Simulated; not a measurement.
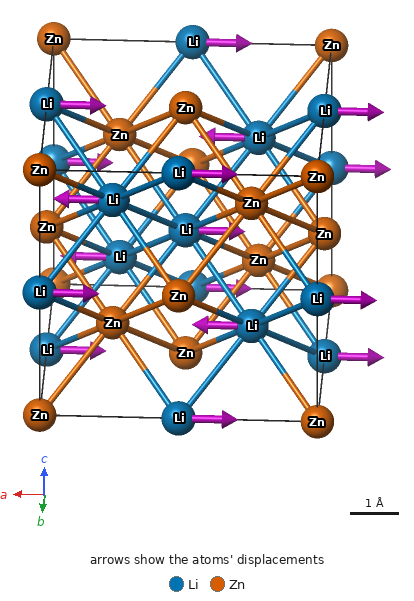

Lattice vibrations of solid LiZn at 0.98 times its rest volume, space group Fd-3m (No. 227), at the zone centre. The optical levels lie at 163 (×3), 305 (×3), 441 (×3) cm⁻¹. One mode is drawn. The purple arrows give the relative displacements of the atoms. A ball-and-stick model of the conventional cell (4 times the calculation's cell), seen from a free direction. Lengths and directions refer to the drawn axes.

Level of theory: DFT LDA, scalar-relativistic, plane waves, PAW. (plane-wave cutoff 420 eV; k-point mesh 12 × 12 × 12; occupations fermi dirac; smearing width 0.15 eV; no spin polarisation)

The frequencies depend somewhat on the k-mesh and the smearing.

**Which of these frequencies is the drawn mode's?**

The level at 441 cm⁻¹. This is the T₂g mode (triply degenerate; one member of the set is drawn), the highest optical level, Raman-active by symmetry. The Zn atoms hardly move; atoms of one kind move against one another, with no net shift of their sublattice; the kinetic energy is shared as Li 99 %, Zn 1 %.

Run time: the LDA phonon run behind this took 43 s of wall time on one thread of Arm Neoverse V2, with a peak memory of 0.82 GiB. Launch command: `dft run input.yaml --threads 1 --pin off --max-ram 3072MiB --backend cpu --events-out ev --progress --plain --runs-dir out`. The host was shared, so the time is rough. The program was a development build.
